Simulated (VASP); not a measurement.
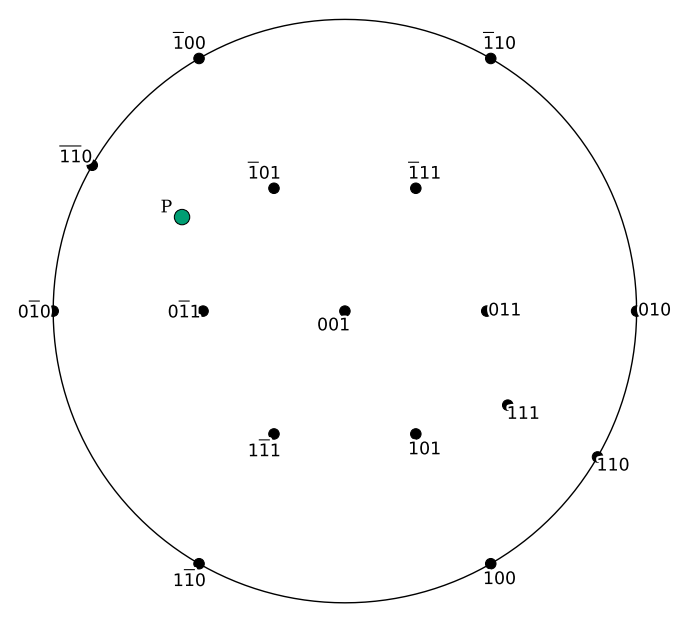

Stereographic projection of plane normals (upper hemisphere) centred on (0 0 1). Crystal: SiO2, the end point of a relaxation with VASP Kohn-Sham DFT of a periodic cell, PBE with D3(BJ), VASP PAW PBE potentials, recommended (VASP 6.6.1). The drawing is computed from the coordinates (standard cell, symmetry found to 0.002 Å).

a = 4.912 Å, b = 4.912 Å, c = 5.418 Å, α = 90.00°, β = 90.00°, γ = 120.00°.

**Index the pole marked P.**

P is (−1 −1 1), in four indices (−1 −1 2 1), 65.6° from the centre.

**What is the angle between the normals of (−1 1 1) and (1 −1 1), and what are their d_hkl = 1/|g|?**

103.7°; d = 3.346 Å and 3.346 Å.

Run time: the PBE+D3(BJ) cell relaxation behind this (9 atoms in its input) took 6.9 min of wall time on 4 MPI ranks of Intel Xeon Platinum 8259CL (Skylake/Cascade Lake). The host was shared, so the time is rough.
